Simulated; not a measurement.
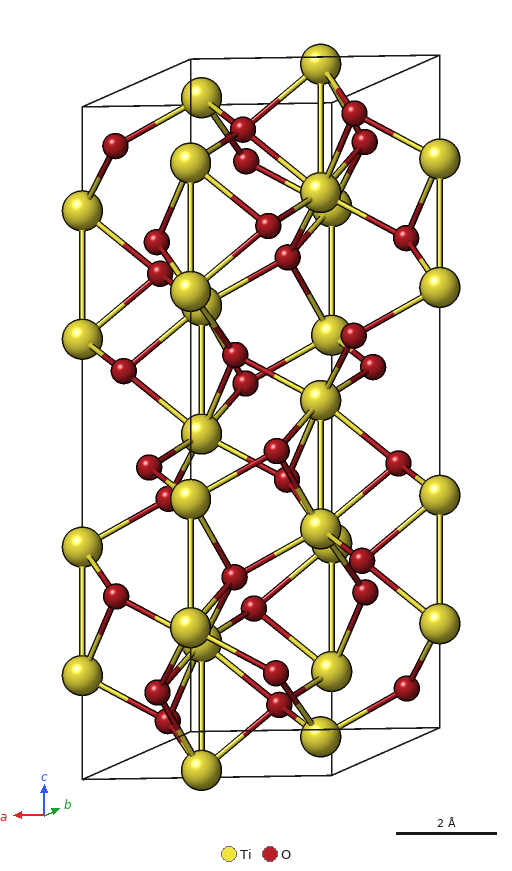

Structure drawing (ball-and-stick), viewed from a general direction. The conventional unit cell is drawn as a box. Cell: a = 5.032 Å, b = 5.032 Å, c = 13.854 Å, α = 90.00°, β = 90.00°, γ = 120.00°.

Caption:

Formula: Ti2O3. The symmetry is that of R-3c (No. 167), on a rhombohedral (trigonal R) lattice. The prototype is corundum. The cell has 30 atoms, namely 12 Ti, 18 O. Within bonding distance, the neighbour counts come to Ti 7 and O 4. Not all metal-metal contacts are counted.

Starting structure: a structure as deposited in the Crystallography Open Database. It was relaxed with the program, DFT PBEsol, scalar-relativistic, plane waves, PAW under a constraint or pressure on the cell, so some stress remains.

Cost: the run behind this (10 atoms in its input) took 2 min (wall time) on 2 threads of Intel Xeon Platinum 8488C (Sapphire Rapids), with a peak memory of 1 GiB. The host was shared with other jobs. The program was a development build.
